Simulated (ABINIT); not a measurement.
Geometry relaxation of SrCl2 (part 1 of 3)

- system: SrCl2 (Fm-3m, 3 atoms in the cell)
- method: Kohn-Sham DFT of a periodic cell, LDA, PseudoDojo NC SR LDA v0.4.1 standard, no spin polarisation (ABINIT 10.8.3)

The structure derives from an entry of the Crystallography Open Database.

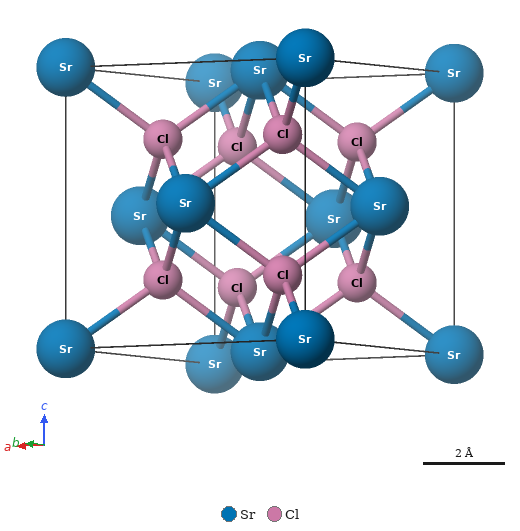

*The starting structure (ball-and-stick view of the cell 4 times as large as that of the calculation, set on its symmetry axes, seen at an oblique angle).*

Near neighbours in the crystal (not all of them lie inside the picture): Sr has 8 Cl at 3.02 Å; Cl has 4 Sr at 3.02 Å.

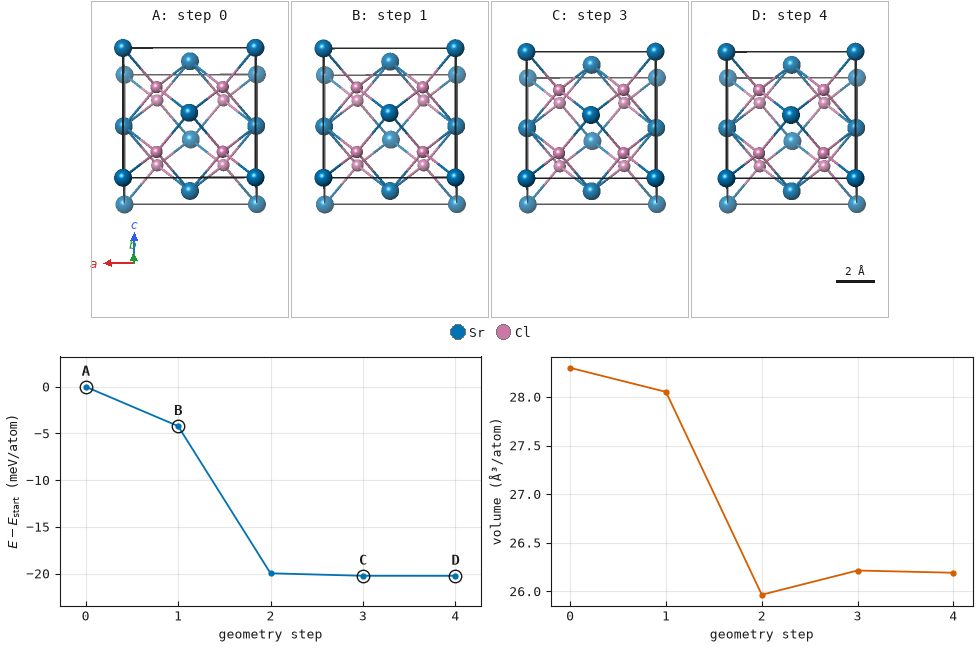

*Frames of the relaxation (ball-and-stick view of the cell 4 times as large as that of the calculation, set on its symmetry axes, seen at an oblique angle) above the curves, on which the letters mark them (steps are counted from 0).*

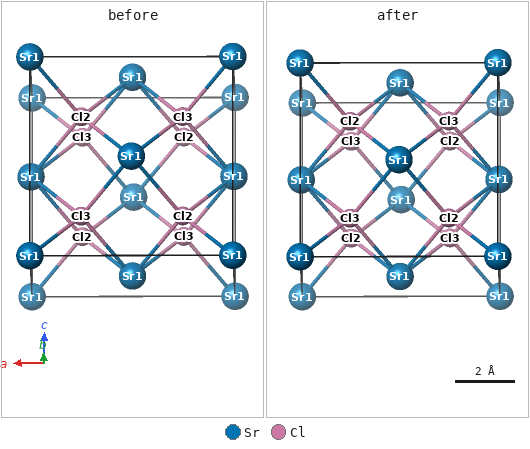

*Before (left) and after (right) the relaxation, at one scale (ball-and-stick view of the cell 4 times as large as that of the calculation, set on its symmetry axes, seen at an oblique angle).*

The atoms keep their places relative to the cell (all moves are under 0.005 Å). Cell: a = b = c 6.977 → 6.799 Å (−2.5 %). Volume −7.4 %. Among the contacts that change: Sr1–Cl2 3.021 → 2.944 Å. The space group stays Fm-3m (No. 225). Over 4 geometry steps the energy falls by 20.2 meV per atom. All forces vanish by symmetry, so only the cell relaxes. (Atoms are counted from 1 in the order of the input.)

These pictures come from the run below.

### Input file
```
# Pseudopotentials
pp_dirpath "./"
pseudos "Sr.upf, Cl.upf"

# Structure
acell 4.9332718803 4.9332718803 4.9332718803 Angstrom
rprim
     0.0000000000     0.7071067812     0.7071067812
     0.7071067812     0.0000000000     0.7071067812
     0.7071067812     0.7071067812     0.0000000000
ntypat 2
znucl 38 17
natom 3
typat 1 2 2
chkprim 0
chksymtnons 0
tolsym 1.0e-6
xred
            0.0            0.0            0.0
            3/4            3/4            3/4
            1/4            1/4            1/4

# Plane-wave basis
ecut 34.0
ecutsm 0.5

# k points
kptopt 1
ngkpt 5 5 5
nshiftk 1
shiftk 0.0 0.0 0.0

# Exchange and correlation
ixc 7

# Bands and occupations
nband 16
occopt 3
tsmear 0.05 eV

# SCF cycle
nstep 80
tolvrs 1.0e-12

# Output
iomode 3
prteig 0
prtebands 0
prtwf 0
prtden 0

# Relaxation
ionmov 2
optcell 2
ntime 50
tolmxf 2.0e-5
dilatmx 1.08
```

Launch command:
```bash
mpirun --bind-to none -np 4 abinit run.abi > log 2>&1
```

### Output
```
.Version 10.8.3 of ABINIT
 Symmetries : space group Fm -3 m (#225); Bravais cF (face-center cubic)
================================================================================
 Values of the parameters that define the memory need of the present run
     intxc =       0    ionmov =       2      iscf =       7    lmnmax =       6
     lnmax =       6     mgfft =      54  mpssoang =       3    mqgrid =    3001
     natom =       3  nloc_mem =       1    nspden =       1   nspinor =       1
    nsppol =       1      nsym =      48    n1xccc =    2501    ntypat =       2
    occopt =       3   xclevel =       1
       mpw =        6850          nfft =      157464          nkpt =          10
================================================================================
================================================================================

--------------------------------------------------------------------------------
------------- Echo of variables that govern the present computation ------------
--------------------------------------------------------------------------------
 -outvars: echo values of preprocessed input variables --------
            acell      9.3225327584E+00  9.3225327584E+00  9.3225327584E+00 Bohr
              amu      8.76200000E+01  3.54527000E+01
          chkprim           0
      chksymtnons           0
          dilatmx      1.08000000E+00
             ecut      3.40000000E+01 Hartree
           ecutsm      5.00000000E-01 Hartree
           ionmov           2
              ixc           7
         kptrlatt        5    0    0      0    5    0      0    0    5
          kptrlen      4.66126638E+01
            natom           3
            nband          16
            ngfft          54      54      54
             nkpt          10
            nstep          80
             nsym          48
            ntime          50
           ntypat           2
           occopt           3
          optcell           2
           prtden           0
        prtebands           0
           prteig           0
            prtwf           0
            rprim      0.0000000000E+00  7.0710678120E-01  7.0710678120E-01
                       7.0710678120E-01  0.0000000000E+00  7.0710678120E-01
                       7.0710678120E-01  7.0710678120E-01  0.0000000000E+00
          spgroup         225
           tolmxf      2.00000000E-05
           tolsym      1.00000000E-06
           tolvrs      1.00000000E-12
           tsmear      1.83746611E-03 Hartree
            typat      1  2  2
           xangst      0.0000000000E+00  0.0000000000E+00  0.0000000000E+00
                       5.2325250001E+00  5.2325250001E+00  5.2325250001E+00
                       1.7441750000E+00  1.7441750000E+00  1.7441750000E+00
            xcart      0.0000000000E+00  0.0000000000E+00  0.0000000000E+00
                       9.8880391971E+00  9.8880391971E+00  9.8880391971E+00
                       3.2960130657E+00  3.2960130657E+00  3.2960130657E+00
             xred      0.0000000000E+00  0.0000000000E+00  0.0000000000E+00
                       7.5000000000E-01  7.5000000000E-01  7.5000000000E-01
                       2.5000000000E-01  2.5000000000E-01  2.5000000000E-01
            znucl       38.00000   17.00000

================================================================================

 chkinp: Checking input parameters for consistency.

================================================================================
== DATASET  1 ==================================================================

--- !DatasetInfo
iteration_state: {dtset: 1, }
dimensions: {natom: 3, nkpt: 10, mband: 16, nsppol: 1, nspinor: 1, nspden: 1, mpw: 6850, }
cutoff_energies: {ecut:  34.0, pawecutdg:  -1.0, }
electrons: {nelect:   2.40000000E+01, charge:   0.00000000E+00, occopt:   3.00000000E+00, tsmear:   1.83746611E-03, }
meta: {optdriver: 0, ionmov: 2, optcell: 2, iscf: 7, paral_kgb: 0, }
...

 Exchange-correlation functional for the present dataset will be:
  LDA: Perdew-Wang 92 LSD fit to Ceperley-Alder data - ixc=7
  J.P.Perdew and Y.Wang, PRB 45, 13244 (1992)

 Real(R)+Recip(G) space primitive vectors, cartesian coordinates (Bohr,Bohr^-1):
 R(1)=  0.0000000  6.5920261  6.5920261  G(1)= -0.0758492  0.0758492  0.0758492
 R(2)=  6.5920261  0.0000000  6.5920261  G(2)=  0.0758492 -0.0758492  0.0758492
 R(3)=  6.5920261  6.5920261  0.0000000  G(3)=  0.0758492  0.0758492 -0.0758492
 Unit cell volume ucvol=  5.7291047E+02 bohr^3
 Angles (23,13,12)=  6.00000000E+01  6.00000000E+01  6.00000000E+01 degrees

 getcut: wavevector=  0.0000  0.0000  0.0000  ngfft=  54  54  54
         ecut(hartree)=     39.658   => boxcut(ratio)=   2.04400

--- Pseudopotential description ------------------------------------------------
- pspini: atom type   1  psp file is ./Sr.upf
  38.00000  10.00000  180309                  znucl, zion, pspdat
12 -1012 2 -1 1812                            pspcod,pspxc,lmax,lloc,mmax
     nproj     2     2     2

- pspini: atom type   2  psp file is ./Cl.upf
  17.00000   7.00000  180309                  znucl, zion, pspdat
12 -1012 2 -1 1016                            pspcod,pspxc,lmax,lloc,mmax
     nproj     2     2     2

   7.19779866E+02                                ecore*ucvol(ha*bohr**3)
--------------------------------------------------------------------------------

================================================================================

=== [ionmov= 2] Broyden-Fletcher-Goldfarb-Shanno method (forces)
================================================================================

--- Iteration: ( 1/50) Internal Cycle: (1/1)
--------------------------------------------------------------------------------

---SELF-CONSISTENT-FIELD CONVERGENCE--------------------------------------------

--- !BeginCycle
iteration_state: {dtset: 1, itime: 1, icycle: 1, }
solver: {iscf: 7, nstep: 80, nline: 4, wfoptalg: 0, }
tolerances: {tolvrs: 1.00E-12, }
...

     iter   Etot(hartree)      deltaE(h)  residm     vres2
 ETOT  1  -67.319250600487    -6.732E+01 2.944E-02 1.281E+02
 ETOT  2  -67.346449022489    -2.720E-02 2.121E-03 1.747E+01
 ETOT  3  -67.348923524139    -2.475E-03 7.274E-04 2.071E-01
 ETOT  4  -67.348935148239    -1.162E-05 8.914E-04 1.805E-02
 ETOT  5  -67.348935662817    -5.146E-07 7.659E-04 1.311E-03
 ETOT  6  -67.348935716532    -5.371E-08 7.018E-04 1.068E-05
 ETOT  7  -67.348935717670    -1.139E-09 5.290E-04 2.048E-07
 ETOT  8  -67.348935717675    -4.874E-12 3.810E-04 2.658E-08
 ETOT  9  -67.348935717675     1.279E-13 2.433E-04 1.149E-10
 ETOT 10  -67.348935717679    -3.922E-12 1.544E-04 3.669E-13

 At SCF step   10       vres2   =  3.67E-13 < tolvrs=  1.00E-12 =>converged.

 Cartesian components of stress tensor (hartree/bohr^3)
  sigma(1 1)=  9.73515893E-05  sigma(3 2)=  0.00000000E+00
  sigma(2 2)=  9.73515893E-05  sigma(3 1)=  0.00000000E+00
  sigma(3 3)=  9.73515893E-05  sigma(2 1)=  0.00000000E+00

--- !ResultsGS
iteration_state: {dtset: 1, itime: 1, icycle: 1, }
comment   : Summary of ground state results
lattice_vectors:
- [  0.0000000,   6.5920261,   6.5920261, ]
- [  6.5920261,   0.0000000,   6.5920261, ]
- [  6.5920261,   6.5920261,   0.0000000, ]
lattice_lengths: [   9.32253,    9.32253,    9.32253, ]
lattice_angles: [ 60.000,  60.000,  60.000, ] # degrees, (23, 13, 12)
lattice_volume:   5.7291047E+02
convergence: {deltae: -3.922E-12, res2:  3.669E-13, residm:  1.544E-04, diffor: null, }
etotal    :  -6.73489357E+01
entropy   :   0.00000000E+00
fermie    :   1.20949343E-01
cartesian_stress_tensor: # hartree/bohr^3
- [  9.73515893E-05,   0.00000000E+00,   0.00000000E+00, ]
- [  0.00000000E+00,   9.73515893E-05,   0.00000000E+00, ]
- [  0.00000000E+00,   0.00000000E+00,   9.73515893E-05, ]
pressure_GPa:  -2.8642E+00
xred      :
- [  0.0000E+00,   0.0000E+00,   0.0000E+00, Sr]
- [  7.5000E-01,   7.5000E-01,   7.5000E-01, Cl]
- [  2.5000E-01,   2.5000E-01,   2.5000E-01, Cl]
cartesian_forces: # hartree/bohr
- [ -7.97793060E-32,   2.65931020E-32,  -2.65931020E-32, ]
- [ -3.19117224E-31,   4.25489632E-31,  -1.06372408E-31, ]
- [  3.98896530E-31,  -4.52082734E-31,   1.32965510E-31, ]
force_length_stats: {min:   8.81993414E-32, max:   6.17395390E-31, mean:   4.15996572E-31, }
...

 Integrated electronic density in atomic spheres:
 ------------------------------------------------
 Atom  Sphere_radius  Integrated_density
    1        2.00000          6.70380296
    2        2.00000          5.04807230
    3        2.00000          5.04807230

---OUTPUT-----------------------------------------------------------------------
```

Timing: a run of the LDA cell relaxation behind this (3 atoms in its input) took 1.9 min on 4 MPI ranks of Intel Xeon Platinum 8375C (Ice Lake). The host was shared with other jobs.
